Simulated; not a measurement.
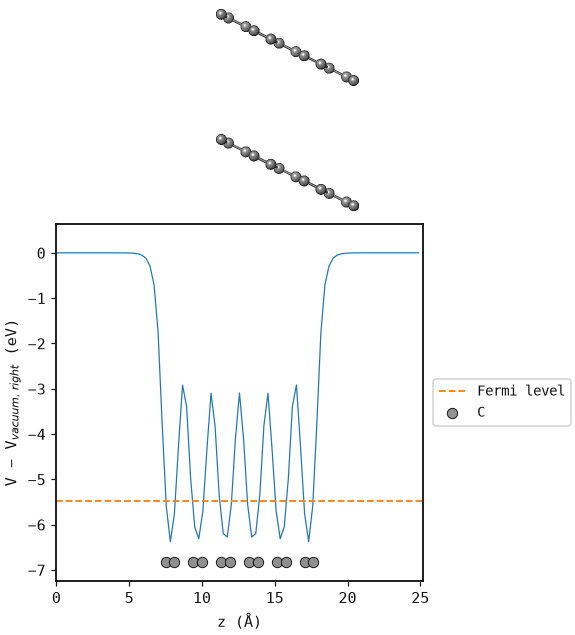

Plane-averaged electrostatic potential energy of an electron across the slab; circles at the bottom mark the heights of the atoms (positions after relaxation). The structure is drawn too.

System: a (102) slab cut from C (P6/mmm), 12 atoms in the cell. Starting structure of the relaxation:

```
C
1.0
     2.45881    0.00000    0.00000
     0.00000    9.52769    0.00000
     0.00000    0.00000   25.15907
C
12
Direct
  0.00000 0.13320 0.29810
  0.50000 0.16650 0.32334
  0.50000 0.23310 0.37381
  0.00000 0.26640 0.39905
  0.00000 0.33300 0.44953
  0.50000 0.36630 0.47476
  0.50000 0.43290 0.52524
  0.00000 0.46620 0.55047
  0.00000 0.53280 0.60095
  0.50000 0.56610 0.62619
  0.50000 0.63270 0.67666
  0.00000 0.66600 0.70190
```

Method: DFT PBEsol, scalar-relativistic, plane waves, PAW, no spin polarisation, 14×4×1 k mesh, Gaussian smearing of 0.1 eV.

**Read off the work function of each face.**

The work function is 5.48 eV, the same on both faces. The two vacuum levels agree, so the slab has no net dipole along its normal.

**How thick are slab and vacuum?**

The outermost atoms are 10.1 Å apart, which leaves 15.1 Å of vacuum in a cell 25.2 Å high.

Timing: the PBEsol relaxation behind this (12 atoms in its input) needed 16 min (wall time) on one thread of Intel Xeon at 2.5 GHz (Skylake/Cascade Lake), with a peak memory of 0.81 GiB. The command was `dft run input.yaml --threads 1 --pin off --max-ram 2560MiB --backend cpu --events-out ev --progress --plain --runs-dir out`. The host was shared with other jobs. The program was a development build.
